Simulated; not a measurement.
Given this structure:

```cif
data_structure
_symmetry_space_group_name_H-M 'P 1'
_symmetry_Int_Tables_number 1
_cell_length_a 4.0543
_cell_length_b 4.0543
_cell_length_c 5.2056
_cell_angle_alpha 90.000
_cell_angle_beta 90.000
_cell_angle_gamma 90.000
_cell_volume 85.57
loop_
_atom_site_label
_atom_site_type_symbol
_atom_site_fract_x
_atom_site_fract_y
_atom_site_fract_z
_atom_site_occupancy
Al1 Al 0.50000 0.50000 0.50000 1
Ga1 Ga 0.00000 0.00000 0.00000 1
P1 P 0.00000 0.50000 0.25184 1
P2 P 0.50000 0.00000 0.74816 1
```

**What crystal do these data define?**

The formula is AlGaP2. Space group P-4m2 (No. 115), lattice primitive tetragonal. The cell holds 4 atoms (1 Al, 1 Ga, 2 P), Z = 1. The polyhedra are AlP4 tetrahedra and GaP4 tetrahedra; they share corners. Al bonds to four P in a tetrahedral arrangement at 2.40 Å. The coordination shell of Ga holds four P in a tetrahedral arrangement at 2.41 Å. P is surrounded by two Al and two Ga in a tetrahedral arrangement (2.40 Å to Al, 2.41 Å to Ga). The bonds build a three-dimensional framework.

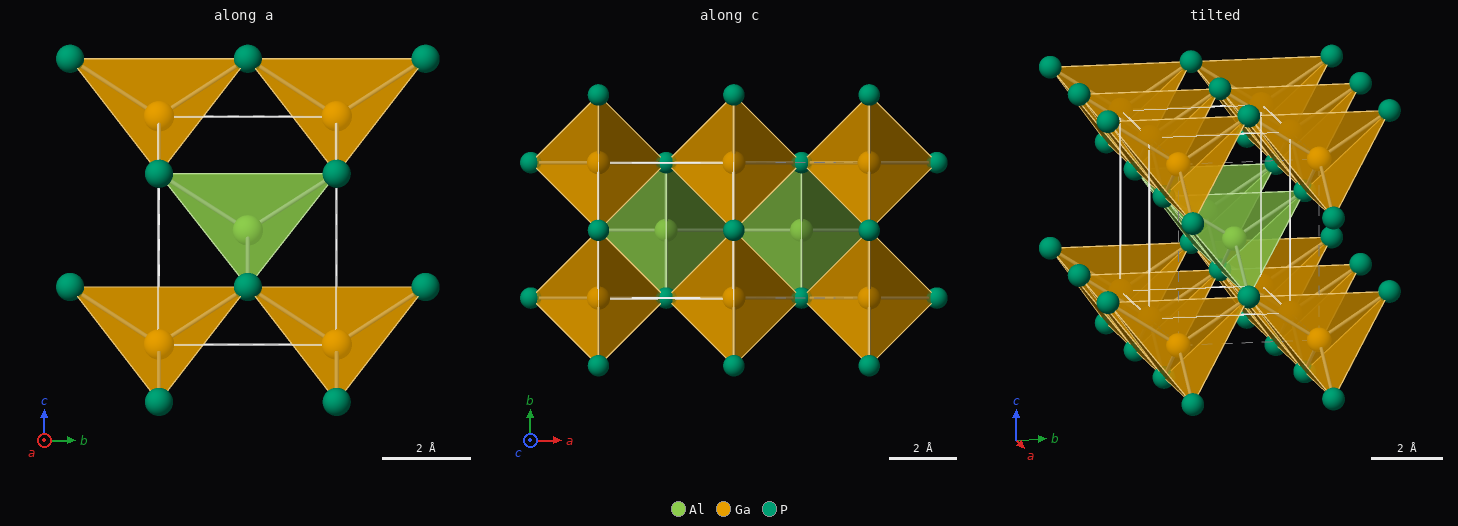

Polyhedral representation of a periodic structure, projected along the a axis, along the c axis and slightly off an axis. 2×1×1 cells are drawn; the solid outline is the conventional unit cell. Some neighbours outside the box are added. Colours: aluminium green, gallium orange, phosphorus teal.

Provenance: a structure listed in the Materials Project. The cell was then strained or its atoms displaced on purpose. It was run through an electronic-structure code as a DFT input.

The HSE06 single point behind this (4 atoms in its input) needed 79 s of wall time on 4 threads of Arm Neoverse N1, with a peak memory of 1.5 GiB. Launch command: `dft run input.yaml --threads 4 --pin off --max-ram 3686MiB --backend cpu --events-out ev --progress --plain --runs-dir out`. The host was shared with other jobs. The program was a development build.
